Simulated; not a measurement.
**Ti$_{12}$N$_{12}$Cl: single-point calculation (part 2 of 2)**

Ti$_{12}$N$_{12}$Cl (slab, 25 atoms in the cell); DFT PBE+D3(BJ), scalar-relativistic, plane waves, PAW, no spin polarisation; cutoff 420 eV, 3×3×1 k-mesh, Gaussian smearing of 0.1 eV. The structure derives from an entry of the Crystallography Open Database. It belongs to a series of runs on one base structure; here: the whole at its places in the relaxed adsorbed structure.

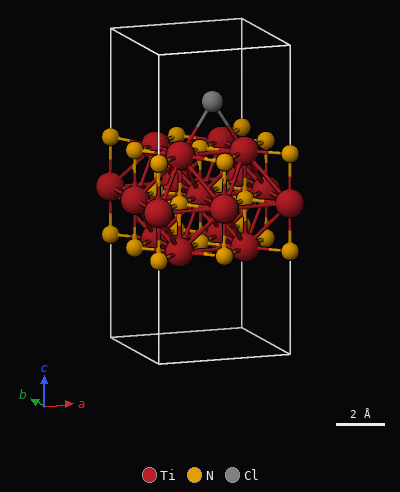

Figure 1. The input geometry (ball-and-stick view of the cell of the calculation, with the vacuum cut short, seen slightly off an axis). An atom can appear more than once, as a periodic image.

Output, continued:
```
--- Per-component energies (eV) ---
  E_band       = -4101.753653
  E_kinetic    = 5020.480854
  E_local      = -222760.591594  (includes V_loc(G=0)·N_el)
  E_nonlocal   = 647.286583
  E_hartree    = 108901.975627
  E_xc         = -2015.607514
  E_vxc        = -2526.501872  (∫ρ·V_xc dr)
  E_paw        = -14747.311101  (= ΣΔE_a)
  E_vpaw       = -2260.717643  (= ΣTr[D̂ρ^β])
  E_aug_tail   = 0.002375  (compensation charges beyond the density's cutoff)
  E_efield     = 0.031918  (sawtooth field / dipole correction)
  E_vefield    = -25.695651  (∫n·V_field dr)
  E_ewald      = 89233.117355
  E_disp       = -7.936831  (pairwise vdW)
  E_smearing   = -0.034917  (= −TS)
  E_closure    = -0.000000  (closes the sum)
  Σ components = -35728.587243   (vs F -35728.587243, Δ=0.00e0)
--- Forces (eV/Å), atoms counted from 1 ---
  atom   1  Ti     0.02199573     0.00000000     1.53911322
  atom   2  Ti    -0.05228781     0.00000000     1.63000493
  atom   3  Ti    -0.02199573     0.00000000     1.53911322
  atom   4  Ti     0.05228781     0.00000000     1.63000493
  atom   5  N      0.00000000     0.08016476    -1.67766398
  atom   6  N      0.00000000    -0.08016476    -1.67766398
  atom   7  N      0.00000000     0.02559697    -1.49154969
  atom   8  N      0.00000000    -0.02559697    -1.49154969
  atom   9  Ti     0.00000000     0.00217314    -0.00517807
  atom  10  Ti     0.00000000    -0.00217314    -0.00517807
  atom  11  Ti     0.00000000     0.00524698    -0.01154547
  atom  12  Ti     0.00000000    -0.00524698    -0.01154547
  atom  13  N     -0.00504651     0.00000000     0.00285743
  atom  14  N      0.00555367     0.00000000     0.00771839
  atom  15  N      0.00504651     0.00000000     0.00285743
  atom  16  N     -0.00555367     0.00000000     0.00771839
  atom  17  Ti    -0.00738319     0.00000000     0.01808919
  atom  18  Ti    -0.00830285     0.00000000    -0.00424923
  atom  19  Ti     0.00738319     0.00000000     0.01808919
  atom  20  Ti     0.00830285     0.00000000    -0.00424923
  atom  21  N      0.00000000    -0.00116190    -0.00351286
  atom  22  N      0.00000000     0.00116190    -0.00351286
  atom  23  N      0.00000000    -0.00440007    -0.00567684
  atom  24  N      0.00000000     0.00440007    -0.00567684
  atom  25  Cl     0.00000000     0.00000000     0.00309060
  max |Σ_I F_I| component: 9.54e-5 eV/Å
--- Band table (eV) ---
  k-point 0: bands = ["-55.5008", "-55.4722", "-55.4625", "-55.4340", "-55.3885", "-55.3515", "-55.3492", "-55.3101", "-55.1257", "-55.0976", "-55.0897", "-55.0524", "-32.0295", "-32.0231", "-31.9863", "-31.9858", "-31.9479", "-31.8977", "-31.8906", "-31.8872", "-31.8828", "-31.8732", "-31.8523", "-31.8061", "-31.7906", "-31.7890", "-31.7746", "-31.7594", "-31.5600", "-31.5570", "-31.5535", "-31.5413", "-31.5338", "-31.5206", "-31.5130", "-31.5115", "-31.4749", "-31.4535", "-31.4353", "-31.4220", "-31.3996", "-31.3686", "-31.3151", "-31.3109", "-31.2800", "-31.2772", "-31.2627", "-31.2568", "-14.4191", "-13.4149", "-13.2144", "-13.0750", "-12.7797", "-12.7780", "-12.6957", "-12.2783", "-12.2446", "-12.0577", "-12.0503", "-11.6032", "-11.5689", "-5.2750", "-5.2704", "-5.0302", "-5.0272", "-4.1795", "-4.1494", "-3.5370", "-3.4229", "-3.3861", "-3.2598", "-3.2249", "-2.9778", "-2.9440", "-2.6882", "-2.6819", "-2.6103", "-2.4994", "-2.4865", "-2.4691", "-2.4256", "-2.4084", "-2.4076", "-2.2939", "-2.1512", "-2.1443", "-1.4613", "-1.3758", "-1.2137", "-1.1688", "-1.0268", "-1.0213", "-0.8115", "-0.4427", "-0.2735", "-0.1951", "-0.1793", "-0.1590", "0.3564", "0.4661", "0.5754", "0.5944", "0.6429", "0.9436", "1.5931", "2.4239", "2.6086", "2.6384", "2.7799", "2.8801", "3.2229", "3.3887", "3.3995", "3.4669", "3.4681", "3.6479", "3.7081", "3.8536", "3.9133", "3.9358", "3.9820", "3.9910", "3.9972", "3.9998", "4.0508", "4.1082", "4.1136", "4.1869", "4.2441", "4.4930", "4.4933"]
  k-point 1: bands = ["-55.4987", "-55.4685", "-55.4612", "-55.4312", "-55.3923", "-55.3543", "-55.3513", "-55.3115", "-55.1201", "-55.1033", "-55.0817", "-55.0605", "-31.9853", "-31.9845", "-31.9496", "-31.9321", "-31.9218", "-31.9071", "-31.8943", "-31.8863", "-31.8577", "-31.8169", "-31.8114", "-31.8103", "-31.8055", "-31.7940", "-31.7499", "-31.7322", "-31.6481", "-31.6208", "-31.5919", "-31.5632", "-31.5464", "-31.5311", "-31.4970", "-31.4935", "-31.4859", "-31.4661", "-31.4620", "-31.4311", "-31.3785", "-31.3617", "-31.3490", "-31.3313", "-31.3085", "-31.3031", "-31.2779", "-31.2606", "-14.0797", "-13.2901", "-13.2619", "-12.9394", "-12.9308", "-12.8154", "-12.5592", "-12.3621", "-12.3030", "-12.2165", "-12.0536", "-11.9468", "-11.7218", "-4.8515", "-4.5808", "-4.5790", "-4.3632", "-3.9097", "-3.8695", "-3.6428", "-3.5900", "-3.4298", "-3.2973", "-3.0405", "-2.9134", "-2.8780", "-2.8460", "-2.6989", "-2.6132", "-2.4888", "-2.4217", "-2.3713", "-2.2634", "-2.2069", "-2.1949", "-2.0542", "-1.9604", "-1.9176", "-1.9079", "-1.8922", "-1.8038", "-1.7577", "-1.7250", "-1.4575", "-1.3035", "-1.2128", "-1.0667", "-1.0429", "-0.8204", "-0.6550", "0.0926", "0.2812", "1.0422", "1.1955", "1.7145", "1.8662", "2.2327", "2.4252", "2.6259", "2.6417", "2.8159", "2.8782", "2.9675", "3.0136", "3.0575", "3.1429", "3.2607", "3.3712", "3.5275", "3.6822", "3.7317", "3.8816", "3.9504", "3.9571", "3.9940", "4.0086", "4.1893", "4.3015", "4.3393", "4.3516", "4.5300", "4.5660", "4.5905"]
  k-point 2: bands = ["-55.4923", "-55.4710", "-55.4627", "-55.4436", "-55.3793", "-55.3608", "-55.3396", "-55.3200", "-55.1216", "-55.0936", "-55.0913", "-55.0588", "-31.9935", "-31.9752", "-31.9469", "-31.9362", "-31.9206", "-31.8999", "-31.8905", "-31.8796", "-31.8754", "-31.8522", "-31.8280", "-31.8134", "-31.7926", "-31.7882", "-31.7325", "-31.6924", "-31.6601", "-31.6349", "-31.5781", "-31.5369", "-31.5293", "-31.5157", "-31.5094", "-31.5012", "-31.4953", "-31.4779", "-31.4757", "-31.4474", "-31.3759", "-31.3585", "-31.3416", "-31.3375", "-31.3187", "-31.2989", "-31.2793", "-31.2578", "-14.0796", "-13.2997", "-13.2507", "-12.9562", "-12.9213", "-12.8236", "-12.5490", "-12.3476", "-12.2505", "-12.2398", "-12.1005", "-11.8971", "-11.7646", "-4.8528", "-4.5888", "-4.5738", "-4.3583", "-3.9218", "-3.9035", "-3.6408", "-3.5836", "-3.4121", "-3.2651", "-3.0418", "-2.9352", "-2.8331", "-2.8298", "-2.7065", "-2.6314", "-2.4683", "-2.4257", "-2.3283", "-2.2483", "-2.2413", "-2.1379", "-2.1039", "-2.0221", "-1.9995", "-1.8755", "-1.8582", "-1.7644", "-1.7364", "-1.7339", "-1.4259", "-1.3733", "-1.2450", "-1.0526", "-0.9749", "-0.7879", "-0.6496", "-0.1812", "0.3240", "1.1564", "1.2417", "1.6839", "1.8451", "2.2715", "2.3860", "2.6208", "2.6532", "2.8247", "2.9366", "2.9825", "3.0445", "3.0594", "3.0938", "3.2244", "3.3800", "3.4906", "3.6355", "3.7287", "3.8705", "3.9488", "3.9811", "3.9916", "4.0158", "4.1275", "4.3014", "4.3395", "4.3721", "4.5353", "4.5793", "4.6386"]
  k-point 3: bands = ["-55.4904", "-55.4694", "-55.4592", "-55.4406", "-55.3829", "-55.3638", "-55.3414", "-55.3215", "-55.1152", "-55.0978", "-55.0865", "-55.0660", "-31.9599", "-31.9496", "-31.9205", "-31.9106", "-31.8988", "-31.8733", "-31.8671", "-31.8306", "-31.8147", "-31.8029", "-31.7983", "-31.7960", "-31.7934", "-31.7754", "-31.7457", "-31.7148", "-31.6613", "-31.6378", "-31.6183", "-31.6134", "-31.5996", "-31.5685", "-31.5540", "-31.5389", "-31.4841", "-31.4648", "-31.4623", "-31.4523", "-31.3659", "-31.3591", "-31.3426", "-31.3403", "-31.3313", "-31.3291", "-31.3013", "-31.2933", "-13.8236", "-13.2820", "-13.2615", "-13.2348", "-12.7477", "-12.6650", "-12.5066", "-12.3822", "-12.3740", "-12.2715", "-12.0664", "-11.9892", "-11.8661", "-4.4035", "-4.3985", "-4.2235", "-4.2205", "-4.1738", "-3.7918", "-3.7171", "-3.4701", "-3.4449", "-3.3607", "-3.2694", "-2.8191", "-2.8130", "-2.7785", "-2.7268", "-2.6863", "-2.5494", "-2.4706", "-2.3993", "-2.3654", "-2.3150", "-2.2812", "-2.2265", "-2.1951", "-2.0979", "-2.0004", "-1.8449", "-1.7387", "-1.6677", "-1.5948", "-1.5529", "-1.5256", "-1.4269", "-1.2552", "-1.1900", "-0.8028", "-0.7398", "0.0376", "0.2934", "1.0671", "1.8240", "1.8650", "1.9078", "2.1857", "2.5771", "2.8262", "2.8998", "3.0094", "3.1510", "3.2041", "3.2600", "3.3981", "3.4438", "3.4730", "3.5279", "3.6366", "3.6553", "3.6866", "3.7861", "3.8290", "3.9020", "3.9549", "4.0180", "4.1373", "4.2123", "4.2341", "4.3315", "4.3412", "4.3945", "4.4209"]
```

Summary:

| quantity | value |
| --- | --- |
| outcome | converged |
| electrons treated | 211 |
| free energy | −35728.5872 eV |
| work function, top face | 5.21 eV |
| work function, bottom face | 2.52 eV |
| Fermi energy | 2.475 eV |
| gap on the k-point mesh | none (metallic) |
| work function (upper face) | 5.21 eV |
| largest force (length of the vector) | 1.680 eV/Å |
| hardware | 8 threads of Arm Neoverse V1, 24 GiB of memory available, shared host |
| wall time | 9.5 s (CPU time 71 s) |
| peak memory | 2 GiB |

The cell holds an odd number of electrons but the run has no spin polarisation.
